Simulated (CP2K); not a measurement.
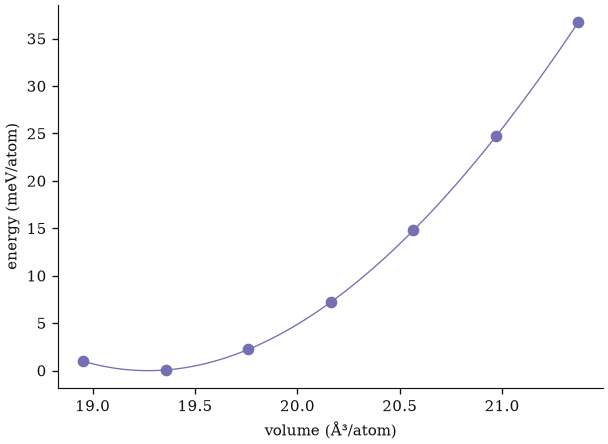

The figure shows the energy against volume.

How it was computed, with CP2K 2026.2: DFT in Gaussian orbitals with a plane-wave density, no spin polarisation; energies at scaled volumes of the given cell, shape and fractions fixed, counted from the fit's minimum, third-order Birch-Murnaghan fit. Level: LDA.

Question: For which of these solids was it computed?
A. BaTiO₃, Pm-3m (No. 221)
B. Al, Pm-3m (No. 221)
C. InRh, Pm-3m (No. 221)

Answer: B, Al: energy from 0.10 meV/atom to 36.73 meV/atom, V0 19.27 Å³/atom, B0 59.8 GPa. The others give: InRh, energy from 0.01 meV/atom to 82.80 meV/atom, V0 15.66 Å³/atom, B0 187 GPa; BaTiO₃, energy from 0.25 meV/atom to 74.97 meV/atom, V0 12.27 Å³/atom, B0 193 GPa.

Time and hardware: 3 timed runs behind this (LDA equation of state) took 1.9 to 10 min of wall time each, on 1 to 4 threads of various AMD EPYC, Arm Neoverse and Intel Xeon processors. The hosts were shared with other jobs, which can slow a run.
